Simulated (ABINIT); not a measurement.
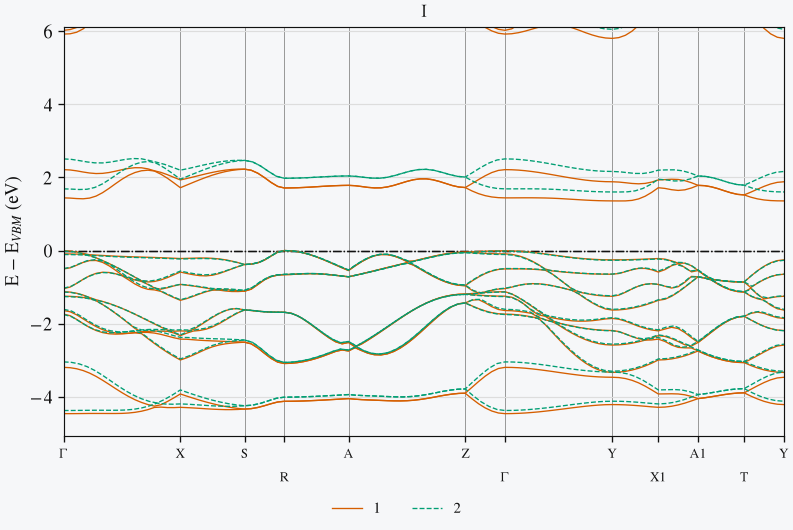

Band structures of I, space group Cmce (No. 64), 4 atoms in the primitive cell (a = 4.35 Å, b = 4.35 Å, c = 9.79 Å, α = 90.00°, β = 90.00°, γ = 66.76°), by two methods on the same cell. Each is counted from its own valence-band top.

Question: Which curve is which? The methods: TB-mBJ, HCTH407.

Answer: 1 is HCTH407; 2 is TB-mBJ. HCTH407 gives a gap of 1.36 eV along the path and TB-mBJ gives a gap of 1.60 eV along the path.

Settings. HCTH407: JTH PAW PBE v2.0, no spin polarisation, no spin-orbit coupling, 7×7×3 k mesh, 408 eV cutoff, Fermi-Dirac smearing of 0.05 eV (ABINIT 10.8.3 (patched build)). TB-mBJ: JTH PAW LDA v2.0, no spin polarisation, no spin-orbit coupling, 7×7×3 k mesh, 490 eV cutoff, Fermi-Dirac smearing of 0.05 eV (ABINIT).

In reduced coordinates of the cell that was run, X is (0.359, −0.359, 0), S is (0, −0.5, 0), R is (0, −0.5, −0.5), A is (0.359, −0.359, −0.5), Z is (0, 0, −0.5), Y is (−0.5, −0.5, 0), X1 is (−0.359, −0.641, 0), A1 is (−0.359, −0.641, −0.5) and T is (−0.5, −0.5, −0.5). The PAW data sets were made with another functional. Spin-orbit coupling is left out, which matters for I. LDA, GGA and most meta-GGA functionals understate gaps. TB-mBJ: the constant c of TB-mBJ comes from the pseudo density here, which moves gaps by up to 0.3 eV between sets of potentials. The cell is at 4 GPa in HCTH407.

Wall-clock times with 4 atoms in the input: HCTH407 band structure, 3.1 min on one thread; TB-mBJ band structure, 3.8 min on 4 MPI ranks. They ran on Arm Neoverse V2. Launch command of the longer: `mpirun --bind-to none -np 4 abinit run.abi > log 2>&1`. Each time covers all that its run computed. The hosts were shared with other jobs.
